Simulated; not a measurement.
System: Os, space group P6_3/mmc (No. 194).

Starting cell:
```
Os
1.0
     2.73410    0.00000    0.00000
    -1.36705    2.36780    0.00000
     0.00000    0.00000    4.31970
Os
2
Direct
  0.66667 0.33333 0.75000
  0.33333 0.66667 0.25000
```

Calculation: plane-wave DFT, no spin polarisation; energies at scaled volumes of the given cell, shape and fractions fixed, counted from the fit's minimum, third-order Birch-Murnaghan fit. Level: PBEsol with D3(BJ).

```csv
setting,value
k mesh,11×11×6
occupations,Fermi–Dirac
smearing width,0.05 eV
potentials,built-in PAW
wave cutoff,420 eV
density cutoff,1680 eV
```

Predict the energy and pressure against volume. The volume takes the values 13.14, 13.42, 13.70, 13.98, 14.26, 14.54, 14.82 Å³/atom.

A third-order Birch–Murnaghan fit gives V0 = 13.65 Å³/atom, B0 = 454 GPa and B′ = 4.8. The energy is 28 meV/atom at volume 13.14 Å³/atom and 122 meV/atom at 14.82 Å³/atom; the lowest computed point is at volume 13.70 Å³/atom (0 meV/atom). The pressure falls from 18.68 GPa at volume 13.14 Å³/atom to −30.74 GPa at 14.82 Å³/atom, and changes sign near 13.65 Å³/atom.

```tsv
volume (Å³/atom)	energy (meV/atom)	pressure (GPa)
13.14	28	18.68
13.42	5	7.84
13.70	0	-1.80
13.98	11	-10.37
14.26	36	-17.98
14.54	73	-24.74
14.82	122	-30.74
```

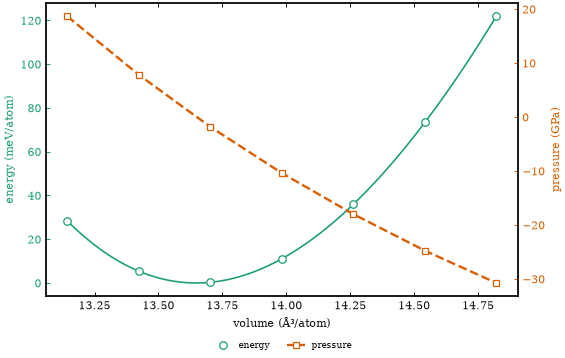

Caveats: the atomic fractions, and in a volume scan the shape, are frozen while scaling, which makes layered, chain and framework solids too stiff.

Cost: the PBEsol+D3(BJ) equation of state behind this (2 atoms in its input) took 6.3 s on 2 threads of Arm Neoverse V2. The host was shared, so the time is rough. The program was a development build.
